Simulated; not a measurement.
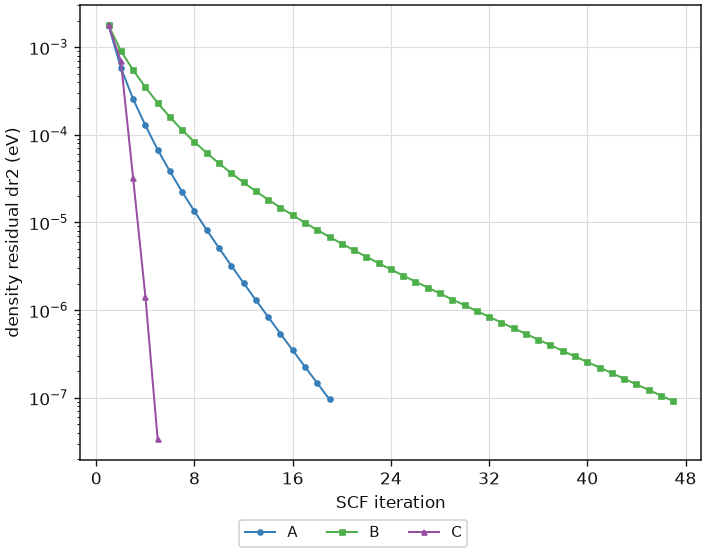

The same cell was run with different SCF settings; each curve is one run.
System: SiO₂ (P6_222, 9 atoms in the cell).
Method: DFT, PBE, PAW, plane waves, scalar-relativistic; cutoff 420 eV, 5×5×4 k-mesh, Fermi–Dirac smearing of 0.03 eV.
All start from atomic densities corrected by a trained network.
Iteration limit: 80.

A: linear mixing, beta 0.2, no preconditioner
B: linear mixing, beta 0.2, Kerker
C: Broyden, beta 0.7, history 3, no preconditioner

Which runs converged, and in how many iterations?

Answer. Run C converged in 5 iterations. Run A converged in 19 iterations. Run B converged in 47 iterations.

Which is quickest by iteration count?

Answer. Run C (Broyden, beta 0.7, history 3, no preconditioner), with 5 against 19 for the next.

The converged runs agree in energy within 1 meV per atom.

Time and hardware: 3 timed runs behind this (inputs of 9 atoms) took 2.5 to 8.4 s of wall time each, on 2 threads of Arm Neoverse V1. The hosts were shared, and the program was a development build.
